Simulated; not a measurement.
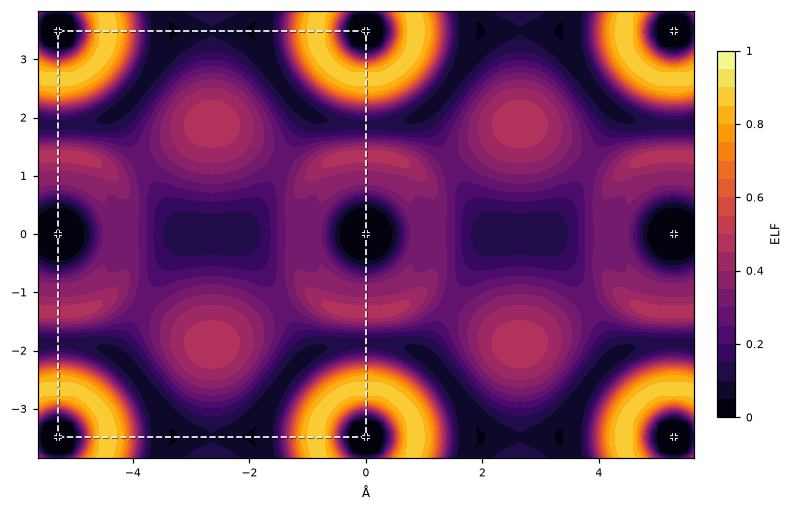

The ELF on a plane through atoms (crosses mark nuclei in the plane).

Theory: DFT LDA, scalar-relativistic, plane waves, PAW.

Candidates:
A. SnO2, a = 3.65 Å, b = 3.65 Å, c = 10.59 Å, α = 90.00°, β = 90.00°, γ = 90.00°. Space group I4₁/amd; a structure from a database of computed crystals, not necessarily the ambient phase; changed on purpose from its base cell (strain -0.080 along x and y, +0.040 along z, atoms carried along); not relaxed (largest force 1.2 eV/Å); computed pressure about 34 GPa in this cell.
B. HfS2 (slab), a = 3.65 Å, b = 3.65 Å, c = 24.75 Å, α = 90.00°, β = 90.00°, γ = 120.00°. Not relaxed (largest force component 0.6 eV/Å).
C. BaSn5, a = 5.28 Å, b = 5.28 Å, c = 6.97 Å, α = 90.00°, β = 90.00°, γ = 120.00°. Space group P6/mmm; a structure from a database of computed crystals, not necessarily the ambient phase.

**Which candidate gave the map?**

Candidate C: BaSn5 on the (100) plane of the conventional cell, which holds Ba and Sn. Ba–Sn (3.49 Å): the ELF is about 0.15 at the midpoint: no shared electron pair shows on this line.

Wall time of the runs with 6 atoms in the input: LDA single point (2 runs), 7.8 to 17 s each on 1 to 2 threads; LDA cell relaxation, 45 s on 2 threads. They ran on Intel Xeon Platinum 8375C (Ice Lake). Each time covers all that its run computed. The hosts were shared, so the times are rough. The program was a development build.
